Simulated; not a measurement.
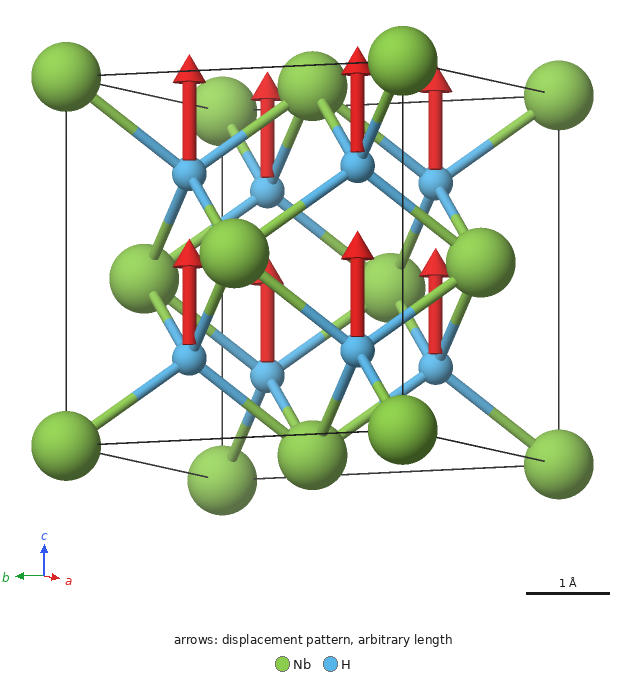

Lattice vibrations of a crystal of NbH$_{2}$ at 0.98 times its rest volume, at the zone centre. The optical levels lie at 1146 (×3), 1325 (×3) cm⁻¹. One mode is drawn. The red arrows give the relative displacements of the atoms. The picture is a ball-and-stick view of the conventional cell (4 times the calculation's cell), seen from a free direction. Lengths and directions refer to the drawn axes.

Level of theory: DFT PBEsol, scalar-relativistic, plane waves, PAW. Settings: plane-wave cutoff 420 eV; k-point mesh 16 × 16 × 16; occupations fermi dirac; smearing width 0.15 eV; no spin polarisation.

The frequencies depend somewhat on the k-mesh and the smearing.

Q: To which level does it belong?

A: The level at 1146 cm⁻¹. This is the T₁u mode (triply degenerate; one member of the set is drawn), the lowest optical level, infrared-active by symmetry. The Nb atoms hardly move; the H sublattice moves as a whole against them, along c; the kinetic energy is shared as H 98 %, Nb 2 %. In this calculation the crystal has no gap, so free carriers would screen its infrared response.

The PBEsol phonon run behind this needed 25 s on one thread of Arm Neoverse V1, with a peak memory of 0.54 GiB. The command was `dft run input.yaml --threads 1 --pin off --max-ram 3072MiB --backend cpu --events-out ev --progress --plain --runs-dir out`. The host was shared with other jobs. The program was a development build.
